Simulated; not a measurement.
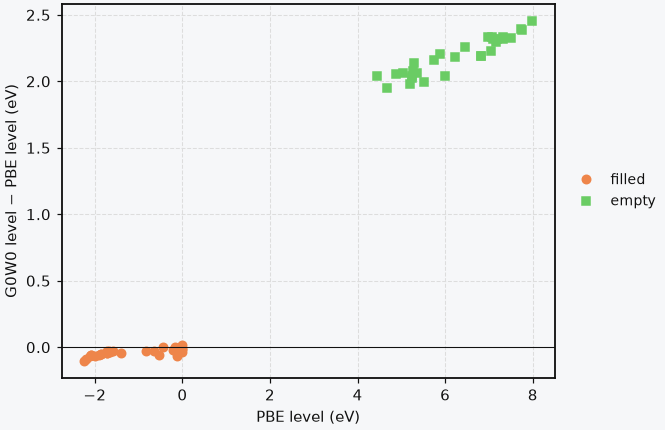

Change of each level from PBE to G0W0 against its PBE energy, both sets counted from their own valence top.

System: fluorite-type PbF₂, space group Fm-3m (No. 225), 3 atoms in the primitive cell, relaxed with r2SCAN+rVV10; cubic a = 5.892 Å. Starting point: PBE, built-in PAW set, no spin polarisation, no spin-orbit coupling, 6×6×6 k mesh, 420 eV cutoff, fixed occupations. Many-body step: G0W0 with empty bands 378, screening cutoff 220 eV and frequency treatment contour deformation.

Question: What does G0W0 do to the gap?

Answer: Over the k points that were corrected, the smallest gap goes from 4.44 eV in PBE ((0.17, 0.33, −0.33) to X) to 6.48 eV in G0W0 (L to X), a change of +2.04 eV (+46 %).

Question: What are the quasiparticle weights at the band edges?

Answer: The quasiparticle weight (renormalisation factor) lies between 0.72 and 0.84 for the top filled and first empty levels.

Question: Is the valence band stretched or squeezed?

Answer: Down to 2.2 eV under the top, the filled levels keep their spacing within a few percent.

| k point | PBE direct gap (eV) | G0W0 direct gap (eV) |
| --- | --- | --- |
| X | 4.56 | 6.67 |
| L | 5.07 | 7.11 |
| (0.17, 0.33, −0.33) | 5.75 | 7.92 |

Spin-orbit coupling is left out, which matters for Pb. The cell comes from a database of computed structures, and whether it is the stable form of this composition wasn't checked. Bands, cutoffs and mesh are finite, so these values aren't at the basis limit.

Cost: the run behind this (3 atoms in its input) took 2.5 min (wall time) on one NVIDIA H100 GPU, with 2 threads of AMD EPYC 7R13 (Zen 3). The host was shared with other jobs. The program was a development build.
